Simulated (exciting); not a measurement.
# InPd: 7 runs along one coordinate

System: InPd (2 atoms in the cell).
Method: Kohn-Sham DFT of a periodic cell, PBEsol, all-electron LAPW+lo, shipped species files, no spin polarisation (exciting sodium).

The 7 runs differ only in the geometry, by an even scaling of the cell at fixed fractional positions. The structure derives from a Materials Project entry.

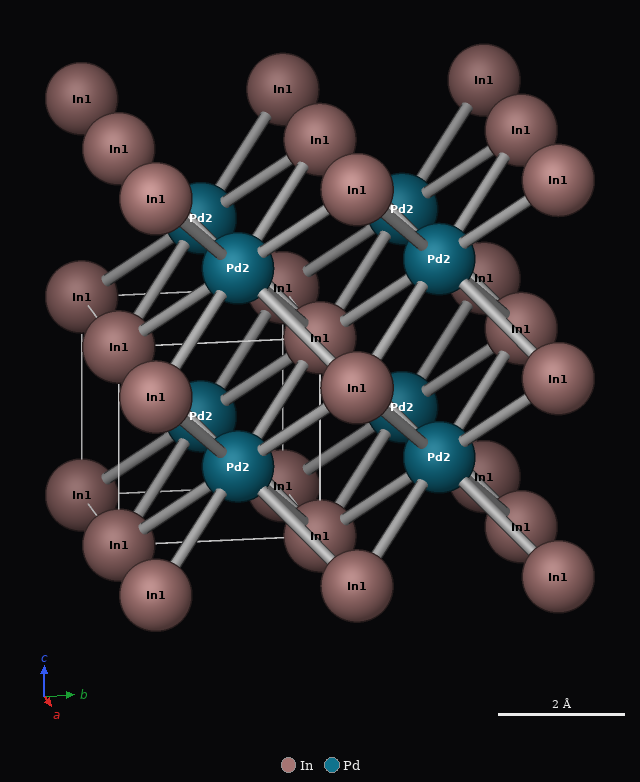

Figure 1. The structure of run 4 (ball-and-stick view of the cell of the calculation, repeated 2 × 2 × 2, seen slightly off an axis; atoms are numbered from 1 in the order of the input).

### Input of run 4
```
<input>
  <title>InPd</title>
  <structure speciespath="./" tshift="false">
    <crystal scale="1">
      <basevect>6.182966145531 0.000000000000 0.000000000000</basevect>
      <basevect>0.000000000000 6.182966145531 0.000000000000</basevect>
      <basevect>0.000000000000 0.000000000000 6.182966145531</basevect>
    </crystal>
    <species speciesfile="In.xml" rmt="2.3">
      <atom coord="0.000000000000 0.000000000000 0.000000000000"/>
    </species>
    <species speciesfile="Pd.xml" rmt="2.3">
      <atom coord="0.500000000000 0.500000000000 0.500000000000"/>
    </species>
  </structure>
  <groundstate do="fromscratch" ngridk="8 8 8" rgkmax="9" gmaxvr="14" lmaxapw="10" lmaxmat="10" lmaxvr="8" xctype="GGA_PBE_SOL" stype="Fermi Dirac" swidth="0.00183747" nempty="14" ValenceRelativity="iora*" epsengy="1e-05" epspot="1e-05" maxscl="60" tforce="true" outputlevel="normal"/>
</input>
```

Command:
```bash
OMP_NUM_THREADS=1 exciting_smp
```

Lattice vectors (Å) and fractional positions of run 4:
```
   3.271885    0.000000    0.000000
   0.000000    3.271885    0.000000
   0.000000    0.000000    3.271885
In  0.000000  0.000000  0.000000
Pd  0.500000  0.500000  0.500000
```

Run 3 has the same physical settings and fractional positions; its lattice vectors (Å) are:
```
   3.249925    0.000000    0.000000
   0.000000    3.249925    0.000000
   0.000000    0.000000    3.249925
```

### Results, with one run withheld

```csv
run,volume per atom (Å³),"free energy per atom, from the lowest run given (meV)"
1,16.462,9.08
2,16.813,0.00
3,17.163,?
4,17.513,2.08
5,17.863,11.44
6,18.214,24.02
7,18.564,41.67
```

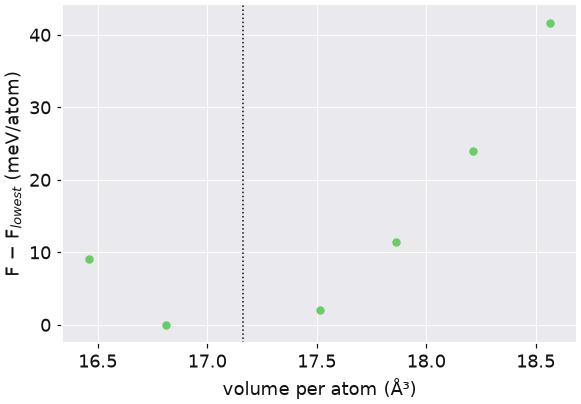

Figure 2. Free energy per atom of the runs given; the dotted line marks run 3.

Fit the runs given and predict run 3.

A cubic polynomial in V^(−2/3) (the Birch–Murnaghan form), fitted to the 6 runs given, misses them by at most 0.45 meV per atom. With x = V^(−2/3) − 0.14810 Å⁻², it reads F = 2.7152 − 3589.1 x + 6.7332e+05 x² + 5.8261e+06 x³ (meV per atom). At run 3 it gives −1.86 meV per atom, and the run itself gives −2.37. The fit has its minimum at 17.097 Å³ per atom, where V d²F/dV² gives 136 GPa: the bulk modulus at this level, since symmetry fixes the shape and the positions.

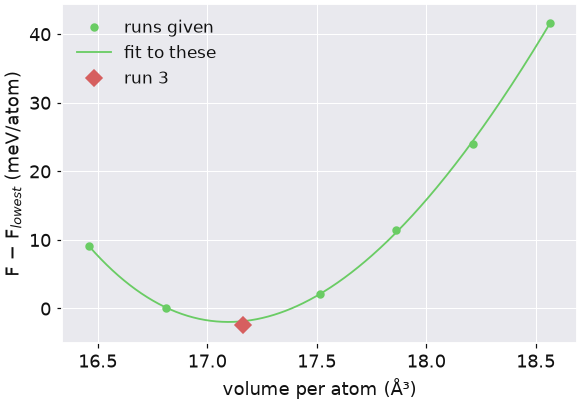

Figure 3. The fit and the withheld run.

### Some lines of the output (run 3)
```
[...]
 Absolute change in total energy   (target) :  0.306961E-03  ( 0.100000E-04)
 Total energy                               :    -10925.25189187
 Fermi energy                               :         0.35590548
 DOS at Fermi energy (states/Ha/cell)       :        36.99821058
 Absolute change in total energy   (target) :  0.341327E-04  ( 0.100000E-04)
 Total energy                               :    -10925.25188880
 Fermi energy                               :         0.35590547
 DOS at Fermi energy (states/Ha/cell)       :        36.99820231
 Absolute change in total energy   (target) :  0.306434E-05  ( 0.100000E-04)
 Total energy                               :    -10925.25188709
 DOS at Fermi energy (states/Ha/cell)       :        36.99819999
 Absolute change in total energy   (target) :  0.171047E-05  ( 0.100000E-04)
 Total energy                               :    -10925.25188630
 DOS at Fermi energy (states/Ha/cell)       :        36.99819704
```

Wall-clock times with 2 atoms in the input: PBEsol equation of state (6 runs), 1.7 to 2.1 min each; PBEsol single point, 2.1 min. They ran on one thread of Intel Xeon at 2.5 GHz (Skylake/Cascade Lake). This isn't a like-for-like benchmark. The hosts were shared with other jobs.
